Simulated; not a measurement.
**A Fermi-surface study of BRh (space group P6_3/mmc, No. 194)**

The calculation's input:

```yaml
crystal:
  lattice:
    - [3.37707028, 0.0, 0.0]
    - [-1.68853514, 2.92462865, 0.0]
    - [0.0, 0.0, 4.09568486]
  atoms:
    - { symbol: B, position: [0.0, 0.0, 0.0] }
    - { symbol: B, position: [0.0, 0.0, 0.5] }
    - { symbol: Rh, position: [0.66666667, 0.33333333, 0.75] }
    - { symbol: Rh, position: [0.33333333, 0.66666667, 0.25] }
basis:
  ecutwfc: 420
kpoints:
  mp_grid: { grid: [18, 18, 10] }
hamiltonian:
  xc: pbe
scf:
  occupations: { method: gaussian, width: 0.05 }
output:
  forces: true
  eigenvalues: true
  eigenstates:
    nscf_kmesh: { grid: [30, 30, 22] }
    top_band: c6
    de_dk: true
    localisation: true
  stress: true
checkpoint:
  write: ck
  compress: false
  write_wavefunctions: false
  write_every: 100000
```

Run with:

```sh
dft run input.yaml --threads 1 --pin off --max-ram 3072MiB --backend cpu --events-out ev --progress --plain --runs-dir out
```

All numbers here come from DFT PBE, scalar-relativistic, plane waves, PAW; levels and slopes on a dense k mesh at the converged density. No spin polarisation. The levels come from a k mesh of 30×30×22 points. The geometry was not relaxed (residual pressure 3 GPa). The cell comes from a database of computed structures, not from a measurement.

Part 1: The sheets

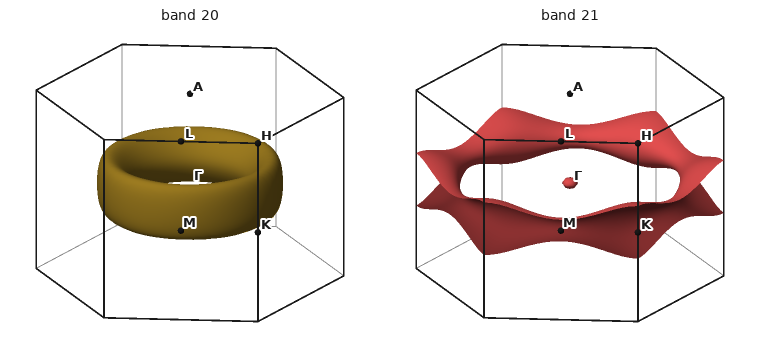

Fermi surface of this crystal. Each panel holds one band. The brighter face of a sheet looks towards empty states.

Question: Describe the Fermi surface sheet by sheet.

Answer: Two bands cross the Fermi level; this is a three-dimensional metal.

Band 20: one hole pocket in a ring or shell around Γ (6.3 % of the zone).
Band 21: an open sheet between a empty part that runs through the repeated zones in all directions and a filled one that does so in two and specks under 0.04 % of the zone, which the mesh doesn't resolve and which may come from the interpolation.
The shape of the surface of band 21 changes its kind within 0.05 eV of this level, so small parts may appear, vanish, join or separate.

Part 2: Speeds

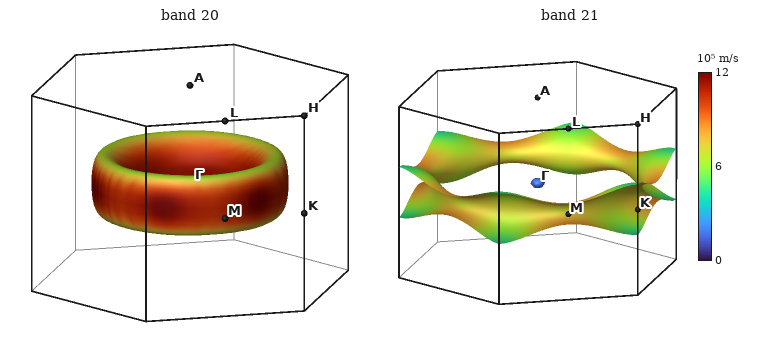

Fermi surface of this crystal, coloured by the Fermi speed.

Question: Give the range and mean of the Fermi speed for each band.

Answer: Band 20: 6.3 to 12 × 10⁵ m/s over most of the sheet, 8.9 × 10⁵ m/s on average over states. Band 21: 4.8 to 8.4 × 10⁵ m/s over most of the sheet, 6.5 × 10⁵ m/s on average over states.

Part 3: Cuts and bands

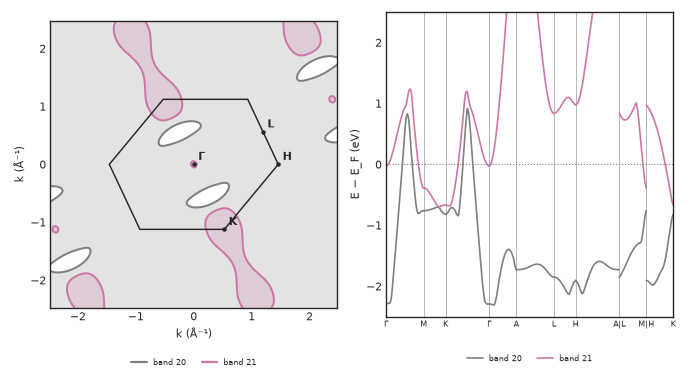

This crystal: cut through the Fermi surface in the plane through Γ, H and L, filled states shaded, and the bands that cross the Fermi level.

Question: For each band, read its level at the labelled points (eV from the Fermi level).

Answer:
| band | Γ | A | K | H | M | L |
| --- | --- | --- | --- | --- | --- | --- |
| band 20 | −2.29 | −1.73 | −0.82 | −1.91 | −0.76 | −1.85 |
| band 21 | −0.03 | above | −0.67 | +0.97 | −0.39 | +0.83 |

Negative values are filled states; "above" and "below" lie outside the plotted window.

Spin-orbit coupling is left out; with Rh it can split, shift or remove sheets. Necks and pockets thinner than about two mesh steps aren't resolved, so separate pockets may in truth be joined.

Time for the whole run: 57 s on 1 thread of Arm Neoverse V1 (shared host), peak memory 0.72 GiB.
